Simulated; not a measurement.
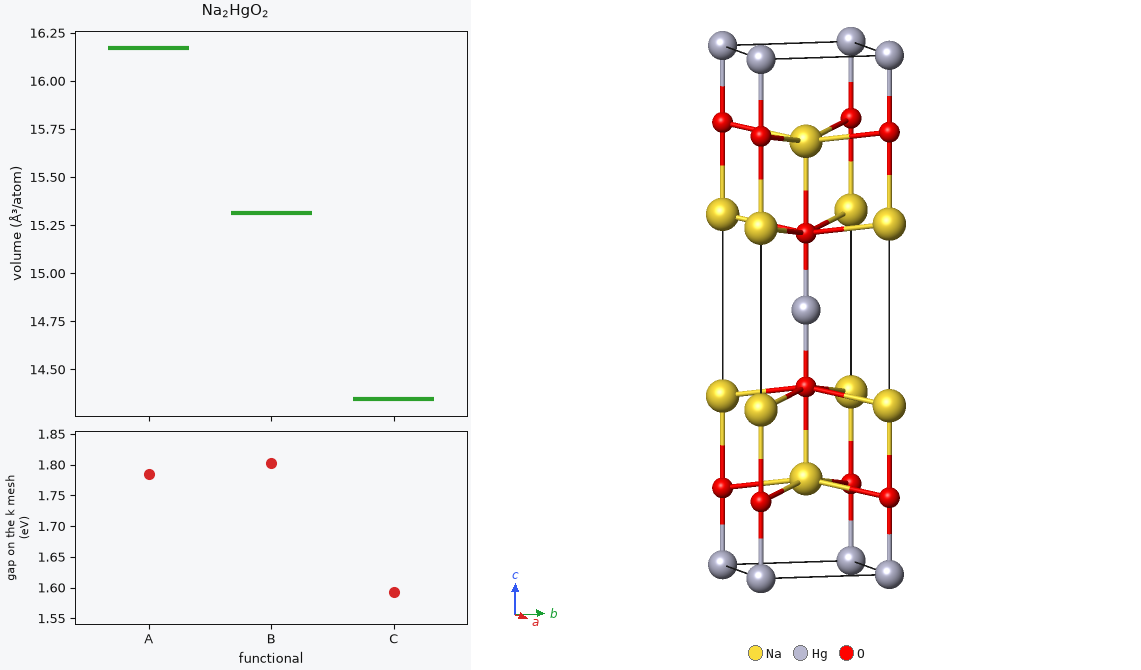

The plot gives the computed volume by functional, with the gap on the k mesh below, for Na₂HgO₂, space group I4/mmm (No. 139). The labels are replaced by letters. In alphabetical order the cases are: LDA; PBE; PBE+D3(BJ). The conventional cell is drawn beside the plot.

The given structure:
```xyz
5
Lattice="-1.7065 1.7065 6.6500 1.7065 -1.7065 6.6500 1.7065 1.7065 -6.6500" Properties=species:S:1:pos:R:3 pbc="T T T"
Na    0.0000    0.0000    4.3225
Na    0.0000    0.0000    8.9775
Hg    0.0000    0.0000    0.0000
O     0.0000    0.0000    1.9684
O     0.0000    0.0000   11.3316
```

Computed with an electronic-structure code: volume and cell lengths of one structure relaxed by several density functionals; plane waves with PAW datasets, Γ-centred k mesh. All runs: no spin polarisation.

| setting | value |
| --- | --- |
| occupations | Gaussian |
| smearing width | 0.02 eV |

The space group named is that of the starting cell.

> Which letter stands for which functional?

A: PBE (16.2 Å³/atom); B: PBE+D3(BJ) (15.3 Å³/atom); C: LDA (14.3 Å³/atom).

Wall time of the runs with 5 atoms in the input, where recorded: PBE+D3(BJ) cell relaxation, 47 s; LDA cell relaxation, 61 s; PBE cell relaxation, 72 s. They ran on one thread of AMD EPYC 9R45 (Zen 5). This isn't a like-for-like benchmark. The hosts were shared, and the program was a development build.
